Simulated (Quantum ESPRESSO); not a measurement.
Projected density-of-states run of Ru (part 2 of 3)

Continued. System: Ru (4 atoms in the cell). Method: Kohn-Sham DFT of a periodic cell, RPBE, PseudoDojo 0.4 SR PBEsol stringent, no spin polarisation (Quantum ESPRESSO 7.5); cutoff 1142.88 eV, 6×6×2 k-mesh, methfessel-paxton of 0.2 eV. The structure derives from an entry of the Crystallography Open Database.

Geometry of the input (Å; fractional positions):
```
2.7058  0.0000  0.0000
-1.3529  2.3433  0.0000
0.0000  0.0000  8.5638
Ru 0.3589  0.7146  0.1256
Ru 0.3589  0.7146  0.6256
Ru 0.5899  0.1895  0.3733
Ru 0.6922  0.3813  0.8756
```

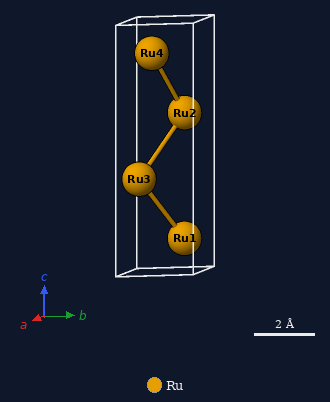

Fig. 1: The input geometry (ball-and-stick view of the cell of the calculation, seen slightly off an axis; atoms are numbered from 1 in the order of the input). An atom can appear more than once, as a periodic image.

Output, continued
```
   -49.3815 -49.3347 -49.2106 -49.2033 -19.8958 -19.7251 -19.2041 -19.1846
   -19.0972 -19.0540 -18.9663 -18.9446 -18.8539 -18.8363 -18.8194 -18.8139
    17.2693  17.2977  18.4613  18.7137  19.9861  20.3066  20.3850  20.5482
    20.7837  20.9939  21.4679  21.5874  21.9459  21.9907  22.0150  22.0912
    23.1577  23.1739  23.3601  23.5678  24.7534  25.0889  27.1546  27.3677
    36.4267  36.5912  39.4706

          k = 0.0000 0.3849 0.0000 (  4785 PWs)   bands (ev):

   -49.3135 -49.2330 -49.2181 -49.1543 -19.8923 -19.7525 -19.5521 -19.5064
   -19.3998 -19.1076 -19.1041 -19.0208 -18.9895 -18.9777 -18.8590 -18.8421
    17.9378  17.9795  18.0551  18.6681  19.4451  19.5234  19.5744  20.5291
    21.0564  21.1684  21.5416  22.5579  22.6325  22.6559  22.9384  23.9435
    24.3364  24.3651  24.6069  24.7127  25.5212  26.1585  26.2528  33.3977
    33.5503  35.2902  37.5911

          k = 0.0000 0.3849-0.1580 (  4774 PWs)   bands (ev):

   -49.3068 -49.2612 -49.1795 -49.1714 -19.8688 -19.7791 -19.5740 -19.5271
   -19.2611 -19.2539 -19.0785 -19.0586 -18.9193 -18.9100 -18.8909 -18.8825
    17.8178  17.8757  18.5196  18.5813  19.1650  19.2066  20.0423  20.3170
    21.4904  21.5111  21.6224  21.7813  22.3874  22.8488  23.7037  23.8003
    24.1565  24.2426  24.4294  24.5170  25.1554  25.2827  29.4872  29.7290
    35.7663  35.8318  37.2579

          k = 0.0000-0.5774 0.0000 (  4732 PWs)   bands (ev):

   -49.2679 -49.2065 -49.1877 -49.1505 -19.9711 -19.8995 -19.7272 -19.5860
   -19.3677 -19.2212 -19.1613 -19.0334 -19.0225 -19.0173 -18.8916 -18.8892
    17.5078  17.5196  17.6616  18.7549  18.8180  19.1117  19.1778  20.7966
    20.8354  21.3911  22.2502  22.7180  22.8008  24.9993  25.0789  25.1842
    25.3393  25.4120  25.6707  25.7057  26.3574  26.4955  28.5548  29.2586
    34.3645  34.3925  36.3070

          k = 0.0000-0.5774-0.1580 (  4772 PWs)   bands (ev):

   -49.2655 -49.2189 -49.1680 -49.1602 -19.9284 -19.8708 -19.7619 -19.7164
   -19.2615 -19.1886 -19.1322 -19.1111 -19.0010 -18.9552 -18.9425 -18.9182
    17.5861  17.6745  17.8755  17.9270  18.8412  19.1615  19.6979  19.9577
    21.2990  21.3963  22.6850  22.8356  23.6755  23.9798  24.5007  24.6548
    25.1105  25.2781  25.5651  25.6841  27.1913  27.8162  28.0523  28.9169
    34.3633  34.6230  36.0105

          k = 0.1667 0.2887 0.0000 (  4769 PWs)   bands (ev):

   -49.3394 -49.2464 -49.2310 -49.1556 -19.8759 -19.6326 -19.5069 -19.3815
   -19.3321 -19.0713 -19.0648 -19.0488 -19.0158 -18.9706 -18.9124 -18.7969
    18.2209  18.6101  18.6628  19.0499  19.4377  19.6140  19.9380  20.0628
    20.5069  20.5506  21.0272  21.5007  22.3010  22.3897  22.7822  22.8475
    23.6440  24.4481  24.5976  24.8179  25.0872  26.0307  26.1112  32.2218
    33.8218  37.8682  37.9745

          k = 0.1667 0.2887-0.1580 (  4764 PWs)   bands (ev):

   -49.3311 -49.2807 -49.1846 -49.1760 -19.8587 -19.7014 -19.4171 -19.4041
   -19.2447 -19.2373 -19.0749 -19.0596 -18.9689 -18.9399 -18.8753 -18.8276
    18.2766  18.3172  18.9194  18.9582  19.5988  19.6448  19.7665  19.9502
    20.6419  20.7343  21.3775  21.4961  21.8618  22.1366  22.8688  22.9819
    24.0216  24.1736  24.3678  24.3898  25.0990  25.3034  29.1400  29.1573
    36.8307  36.9047  38.4302

          k = 0.1667 0.4811 0.0000 (  4756 PWs)   bands (ev):

   -49.2745 -49.2065 -49.1861 -49.1461 -19.9028 -19.8144 -19.6316 -19.5092
   -19.4291 -19.2349 -19.1914 -19.1592 -19.0965 -19.0119 -18.9580 -18.8675
    18.0715  18.0869  18.4932  18.7757  19.2381  19.6720  19.7246  20.4837
    20.5105  21.1527  21.6418  21.8395  22.0832  22.9734  23.0850  24.1216
    25.0454  25.1965  25.6119  25.6679  27.6526  28.3861  28.4247  32.0847
    34.9401  35.0985  35.1878

          k = 0.1667 0.4811-0.1580 (  4754 PWs)   bands (ev):

   -49.2721 -49.2194 -49.1661 -49.1556 -19.8743 -19.7941 -19.6660 -19.6293
   -19.2762 -19.2650 -19.2086 -19.1602 -19.0502 -19.0280 -18.9608 -18.8939
    18.0511  18.1755  18.7595  18.7958  18.9560  19.1267  20.3260  20.3591
    20.6064  20.6944  21.7089  21.9718  22.4629  22.7354  23.8944  23.9260
    24.7355  24.8468  25.3895  25.5839  27.6125  27.7985  30.6978  30.8039
    34.3947  34.5044  36.2300

          k = 0.3333 0.5774 0.0000 (  4752 PWs)   bands (ev):

   -49.2627 -49.1933 -49.1651 -49.1398 -19.8217 -19.7279 -19.5635 -19.4604
   -19.4203 -19.4079 -19.3674 -19.3431 -19.2120 -19.0609 -18.9514 -18.8781
    18.2302  18.8691  18.9019  19.3489  19.4816  19.5382  19.7493  20.0590
    20.5068  20.9580  21.1131  21.5239  22.5618  22.6565  22.7580  24.2748
    24.8660  24.9218  25.1599  25.3509  30.8517  31.1062  31.3010  32.2267
    32.2887  34.2532  34.3497

          k = 0.3333 0.5774-0.1580 (  4716 PWs)   bands (ev):

   -49.2627 -49.1934 -49.1651 -49.1398 -19.8269 -19.6718 -19.5612 -19.5468
   -19.4839 -19.4528 -19.2762 -19.2602 -19.1980 -19.0590 -19.0211 -18.8566
    18.5143  18.6393  19.0476  19.1946  19.2919  19.3461  19.9720  20.0308
    20.5976  20.8572  21.2215  21.4741  22.4150  22.6068  23.7278  23.8302
    24.6766  24.9207  25.1417  25.2155  31.3959  31.5300  31.5555  31.6730
    32.1207  32.2605  35.7888

          k =-0.1667 0.0962 0.0000 (  4787 PWs)   bands (ev):

   -49.3979 -49.2864 -49.2721 -49.1741 -19.9728 -19.4781 -19.4039 -19.1439
   -19.0345 -19.0016 -18.9956 -18.9637 -18.9229 -18.9030 -18.8417 -18.7310
    16.7455  18.2365  18.4089  18.4624  19.7665  19.8130  20.3189  20.8473
    20.9807  21.1878  21.2989  21.7010  21.8004  22.0428  22.2036  22.2345
    22.7100  22.8713  24.0415  24.1472  24.8324  24.9992  25.3824  28.8100
    34.0049  39.3528  39.4337

          k = 0.1667 0.0962 0.0000 (  4787 PWs)   bands (ev):

   -49.3982 -49.2864 -49.2720 -49.1739 -19.9739 -19.4754 -19.4011 -19.1408
   -19.0374 -19.0023 -18.9961 -18.9628 -18.9249 -18.9066 -18.8413 -18.7297
    16.7439  18.2235  18.4059  18.4606  19.7773  19.8238  20.3229  20.8445
    20.9959  21.1810  21.3055  21.6996  21.8066  22.0345  22.1674  22.2173
    22.7150  22.9078  24.0418  24.1454  24.8503  24.9838  25.3946  28.7827
    34.0057  39.3347  39.4297

          k =-0.1667 0.0962-0.1580 (  4778 PWs)   bands (ev):

   -49.3850 -49.3349 -49.2091 -49.2015 -19.9033 -19.7074 -19.1691 -19.1115
   -19.0971 -19.0693 -18.9873 -18.9539 -18.9057 -18.8723 -18.8252 -18.7905
    17.2787  17.3291  18.4059  18.5147  20.1127  20.1840  20.4301  20.5296
    20.6108  20.7924  21.5907  21.6993  21.9805  22.0983  22.3393  22.3761
    22.8932  23.0473  23.3881  24.0284  24.6994  24.9871  26.7943  27.1544
    36.6371  36.7708  39.5163

          k = 0.1667 0.0962-0.1580 (  4778 PWs)   bands (ev):

   -49.3853 -49.3349 -49.2090 -49.2013 -19.9040 -19.7062 -19.1673 -19.1099
   -19.0953 -19.0661 -18.9885 -18.9591 -18.9046 -18.8739 -18.8267 -18.7908
    17.2781  17.3310  18.4035  18.4970  20.1004  20.1696  20.4282  20.5644
    20.6392  20.8051  21.5863  21.6820  21.9740  22.0989  22.3379  22.3722
    22.8784  23.0446  23.3783  24.0469  24.7686  24.9883  26.7346  27.1435
    36.6465  36.7799  39.5196

          k =-0.3333 0.1925 0.0000 (  4785 PWs)   bands (ev):

   -49.3261 -49.2333 -49.2152 -49.1457 -19.8463 -19.6584 -19.5799 -19.5191
   -19.3443 -19.1801 -19.1016 -19.0824 -18.9980 -18.9685 -18.9088 -18.8089
    18.0074  18.1707  18.1889  18.3476  18.7910  19.2942  19.3535  20.9270
    21.2554  21.3269  22.2239  22.3810  22.4139  23.1034  23.1280  23.9178
    24.2670  24.3899  24.4650  24.7207  25.1990  26.1423  26.2486  32.7949
    33.4291  35.4255  37.1487

          k = 0.3333 0.1925 0.0000 (  4785 PWs)   bands (ev):

   -49.3272 -49.2333 -49.2149 -49.1449 -19.8473 -19.6507 -19.5776 -19.5178
   -19.3405 -19.1873 -19.1042 -19.0831 -19.0007 -18.9732 -18.9086 -18.8045
    17.9908  18.1746  18.1977  18.3352  18.7650  19.3025  19.3676  20.9474
    21.2590  21.3176  22.2296  22.3595  22.4319  23.1043  23.1251  23.9135
    24.2657  24.3900  24.4853  24.7159  25.2350  26.1291  26.2373  32.7385
    33.4189  35.4228  37.1484

          k =-0.3333 0.1925-0.1580 (  4774 PWs)   bands (ev):

   -49.3199 -49.2618 -49.1763 -49.1622 -19.8700 -19.6863 -19.5012 -19.4247
   -19.3782 -19.3145 -19.1025 -19.0855 -18.9872 -18.9419 -18.8901 -18.8140
    17.8100  17.8268  18.3225  18.4700  19.3500  19.5256  19.8448  19.9192
    21.0707  21.2302  21.8602  22.1378  22.9395  23.4127  23.8334  23.9469
    24.0894  24.1363  24.4696  24.5151  24.9283  25.2256  29.0625  29.3898
    35.8028  35.8525  36.8877

          k = 0.3333 0.1925-0.1580 (  4774 PWs)   bands (ev):

   -49.3211 -49.2619 -49.1762 -49.1612 -19.8700 -19.6800 -19.4972 -19.4205
   -19.3822 -19.3163 -19.1052 -19.0917 -18.9858 -18.9425 -18.8928 -18.8114
    17.8041  17.8299  18.3219  18.4428  19.3296  19.5362  19.8725  19.9402
    21.0726  21.2059  21.8729  22.0873  22.9296  23.4594  23.8602  23.9657
    24.0709  24.1372  24.4613  24.5282  24.9644  25.2242  28.9988  29.3725
    35.7945  35.8446  36.8693

          k = 0.5000-0.2887 0.0000 (  4732 PWs)   bands (ev):

   -49.2884 -49.2067 -49.1834 -49.1358 -19.8583 -19.7939 -19.7105 -19.6212
   -19.5058 -19.2375 -19.1270 -19.0978 -19.0375 -18.9869 -18.9387 -18.8626
    17.7254  17.7509  17.8098  18.0469  18.2194  18.9589  19.0652  21.0406
    21.5512  22.0993  22.2238  22.7456  23.1230  24.0642  24.1111  25.2654
    25.2868  25.3852  25.4461  25.5623  27.3995  27.6136  27.7080  30.1563
    33.5950  33.7561  34.6726

          k =-0.5000-0.2887 0.0000 (  4732 PWs)   bands (ev):

   -49.2901 -49.2067 -49.1832 -49.1344 -19.8524 -19.7852 -19.7105 -19.6290
   -19.5007 -19.2455 -19.1273 -19.0994 -19.0397 -18.9917 -18.9392 -18.8563
    17.7110  17.7623  17.8230  18.0190  18.1963  18.9731  19.0807  21.0059
    21.5650  22.1619  22.2635  22.7151  23.1014  24.0251  24.0679  25.2856
    25.3125  25.3831  25.4483  25.5653  27.3820  27.6636  27.7383  30.2056
    33.4824  33.6458  34.6686

          k = 0.5000-0.2887-0.1580 (  4772 PWs)   bands (ev):

   -49.2863 -49.2195 -49.1656 -49.1430 -19.9110 -19.7903 -19.6524 -19.5936
   -19.4621 -19.3259 -19.1478 -19.1117 -19.0324 -18.9748 -18.9456 -18.8300
    17.3893  17.4622  17.8382  18.0324  19.1610  19.2570  19.8176  19.8297
    21.0847  21.4401  22.0866  22.4184  24.2590  24.7406  24.9495  25.0038
    25.3013  25.3455  25.4738  25.5603  26.3630  26.6080  29.3516  29.6169
    33.6331  33.8166  34.6594

          k =-0.5000-0.2887-0.1580 (  4772 PWs)   bands (ev):

   -49.2880 -49.2196 -49.1655 -49.1414 -19.9089 -19.7860 -19.6421 -19.5887
   -19.4713 -19.3328 -19.1500 -19.1175 -19.0310 -18.9752 -18.9483 -18.8248
    17.3826  17.4611  17.8391  18.0103  19.1676  19.2316  19.8482  19.8856
    21.0667  21.3855  22.0913  22.3904  24.3036  24.7640  24.9551  25.0606
    25.3049  25.3283  25.4863  25.5601  26.3004  26.5934  29.3729  29.6904
    33.5090  33.6894  34.6636

          k =-0.1667 0.2887 0.0000 (  4769 PWs)   bands (ev):

   -49.3386 -49.2464 -49.2312 -49.1561 -19.8749 -19.6379 -19.5094 -19.3833
   -19.3320 -19.0686 -19.0629 -19.0460 -19.0132 -18.9691 -18.9123 -18.8005
    18.2255  18.6030  18.6573  19.0652  19.4406  19.6329  19.9457  20.0590
    20.4965  20.5418  21.0251  21.5033  22.2959  22.3817  22.7909  22.8453
    23.6273  24.4559  24.5738  24.8142  25.0821  26.0557  26.1202  32.2350
    33.8208  37.8777  37.9806

          k = 0.3333 0.0000 0.0000 (  4769 PWs)   bands (ev):

   -49.3468 -49.2467 -49.2294 -49.1504 -19.8699 -19.5475 -19.4931 -19.3502
   -19.2694 -19.1753 -19.1565 -19.1108 -18.9665 -18.9553 -18.9297 -18.7804
    18.1791  18.6193  18.6539  18.9834  19.2335  19.6412  20.0013  20.0365
    20.6397  20.6519  21.1133  21.5094  21.9974  22.2204  22.5301  23.2117
    23.9866  24.3038  24.8313  24.9488  25.3933  25.7859  25.8889  31.8258
    33.8284  38.0837  38.1398

          k =-0.1667 0.2887 0.1580 (  4764 PWs)   bands (ev):

   -49.3303 -49.2807 -49.1848 -49.1765 -19.8583 -19.7055 -19.4187 -19.4061
   -19.2437 -19.2378 -19.0718 -19.0573 -18.9674 -18.9390 -18.8745 -18.8299
    18.2687  18.3178  18.9220  18.9590  19.6033  19.6524  19.7853  19.9733
    20.6172  20.7359  21.3667  21.4940  21.8737  22.1232  22.8514  22.9843
    24.0158  24.1551  24.3714  24.4022  25.0798  25.3061  29.1650  29.1844
    36.8164  36.8889  38.4095

          k = 0.3333 0.0000-0.1580 (  4764 PWs)   bands (ev):

   -49.3389 -49.2811 -49.1834 -49.1699 -19.8607 -19.6323 -19.3763 -19.3068
   -19.2700 -19.2560 -19.1500 -19.1325 -18.9930 -18.9759 -18.8594 -18.7916
    18.3010  18.4831  18.8178  19.1617  19.2304  19.3243  19.6799  19.8710
    20.6982  21.0433  21.2468  21.5887  21.8403  21.8816  23.3399  23.5657
    23.7988  24.1589  24.2066  24.5099  25.2276  25.3249  28.5032  29.0502
    37.1392  37.1839  38.3346

          k =-0.1667 0.4811 0.0000 (  4756 PWs)   bands (ev):

   -49.2739 -49.2065 -49.1862 -49.1465 -19.9042 -19.8167 -19.6317 -19.5102
   -19.4252 -19.2346 -19.1945 -19.1569 -19.0940 -19.0110 -18.9584 -18.8694
    18.0700  18.0844  18.4941  18.7837  19.2388  19.6605  19.7134  20.5025
    20.5236  21.1287  21.6584  21.8469  22.0882  22.9743  23.0884  24.1043
    25.0385  25.1927  25.6077  25.6620  27.6523  28.3915  28.4326  32.0981
    34.9332  35.1020  35.1820

          k =-0.3333 0.3849 0.0000 (  4756 PWs)   bands (ev):

   -49.2841 -49.2066 -49.1842 -49.1391 -19.8435 -19.7517 -19.6137 -19.5484
   -19.4768 -19.2528 -19.2127 -19.1827 -19.0531 -19.0454 -18.9601 -18.8607
    18.2582  18.3574  18.4491  18.5618  18.8275  19.3003  19.3984  20.6971
    20.8295  21.5374  21.7651  21.9630  22.1552  22.9884  23.0676  24.1686
    24.9447  25.1201  25.4145  25.4774  27.5058  28.6786  28.7123  32.2406
    34.6529  35.0023  35.3206

          k = 0.5000 0.0962 0.0000 (  4756 PWs)   bands (ev):

   -49.2899 -49.2067 -49.1834 -49.1346 -19.7995 -19.6977 -19.6145 -19.5933
   -19.4132 -19.3220 -19.2584 -19.2357 -19.0625 -18.9914 -18.9539 -18.8566
    18.1455  18.3653  18.3950  18.5415  18.8284  19.5502  19.6171  20.8222
    20.8545  21.1927  21.4010  21.8646  21.9790  23.1246  23.1553  24.1281
    25.0924  25.3286  25.5172  25.5952  27.3663  28.6978  28.7165  32.2946
    34.5977  34.7372  35.3316

          k =-0.3333-0.3849 0.0000 (  4756 PWs)   bands (ev):

   -49.2854 -49.2067 -49.1840 -49.1381 -19.8394 -19.7437 -19.6132 -19.5534
   -19.4741 -19.2581 -19.2162 -19.1862 -19.0537 -19.0451 -18.9619 -18.8561
    18.2454  18.3740  18.4556  18.5481  18.8062  19.3087  19.4111  20.6800
    20.8451  21.5107  21.7256  22.0016  22.1630  23.0036  23.0756  24.1597
    24.9574  25.1353  25.4093  25.4759  27.4945  28.6892  28.7272  32.2503
    34.5997  34.9264  35.2921

          k = 0.5000-0.0962 0.0000 (  4756 PWs)   bands (ev):

   -49.2890 -49.2067 -49.1835 -49.1353 -19.8022 -19.7039 -19.6138 -19.5919
   -19.4175 -19.3148 -19.2564 -19.2331 -19.0625 -18.9911 -18.9520 -18.8598
    18.1591  18.3495  18.3821  18.5589  18.8497  19.5472  19.6052  20.8023
    20.8625  21.2130  21.4372  21.8259  21.9629  23.1165  23.1457  24.1489
    25.0821  25.3362  25.5237  25.5906  27.3802  28.6769  28.6973  32.2673
    34.6707  34.8161  35.3323

          k =-0.1667 0.4811 0.1580 (  4754 PWs)   bands (ev):

   -49.2715 -49.2194 -49.1662 -49.1560 -19.8752 -19.7958 -19.6666 -19.6310
   -19.2734 -19.2635 -19.2073 -19.1571 -19.0523 -19.0287 -18.9598 -18.8962
    18.0478  18.1749  18.7623  18.8002  18.9538  19.1216  20.3339  20.3713
    20.6073  20.6789  21.7083  21.9866  22.4689  22.7353  23.8746  23.9189
    24.7448  24.8540  25.3755  25.5784  27.6107  27.7979  30.7148  30.8081
    34.3897  34.5079  36.2378

          k =-0.3333 0.3849-0.1580 (  4754 PWs)   bands (ev):

   -49.2818 -49.2197 -49.1654 -49.1471 -19.8675 -19.7203 -19.6297 -19.5544
   -19.4178 -19.3129 -19.1716 -19.1645 -19.0991 -19.0810 -18.9435 -18.8392
    17.9757  18.0389  18.6453  18.7855  19.3193  19.3822  19.9865  20.0527
    20.4686  20.6583  22.2032  22.3989  22.4624  22.5931  23.7158  23.7896
    24.7217  24.8467  25.5252  25.6395  27.6824  27.6936  30.8616  31.0053
    34.1319  34.2091  35.8760

          k = 0.5000 0.0962-0.1580 (  4754 PWs)   bands (ev):
```

Timing: the Quantum ESPRESSO run behind this (4 atoms in its input) took 5.1 min (wall time) on one thread of AMD EPYC 7R43 (Zen 3). The host was shared with other jobs.
